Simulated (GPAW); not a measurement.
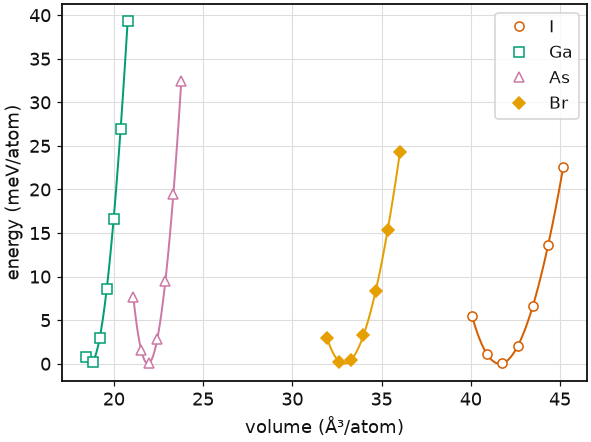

The picture above shows the energy against volume, with one curve for each element, for As, Br, Ga and I (all in space group Cmce (No. 64)).

Method: PAW DFT in plane waves, on a grid or in atomic orbitals, no spin polarisation; energies at scaled volumes of the given cell, shape and fractions fixed, counted from the fit's minimum, third-order Birch-Murnaghan fit (GPAW 26.7.0). Level: LDA.

occupations Fermi–Dirac; smearing width 0.05 eV; potentials GPAW PAW data sets (gpaw data 1.2.1); wave cutoff 600 eV.

Settings that differ: I: k mesh 6×6×3; Ga: k mesh 6×6×5; As: k mesh 6×6×5; Br: k mesh 6×6×3.

**Order the curves by fitted equilibrium volume, smallest first.**

Ga 18.670, As 21.907, Br 32.910, I 41.624 Å³/atom.

**Order the curves by fitted bulk modulus, smallest first.**

I 28.1, Br 31.4, Ga 65.5, As 75.2 GPa.

Limits of the calculation: the atomic fractions, and in a volume scan the shape, are frozen while scaling, which makes layered, chain and framework solids too stiff.

Run times: 4 timed runs behind this (LDA equation of state; inputs of 4 atoms) needed 2.1 to 15 min of wall time each, on one thread of various Arm Neoverse and Intel Xeon processors. The hosts were shared, so the times are rough.
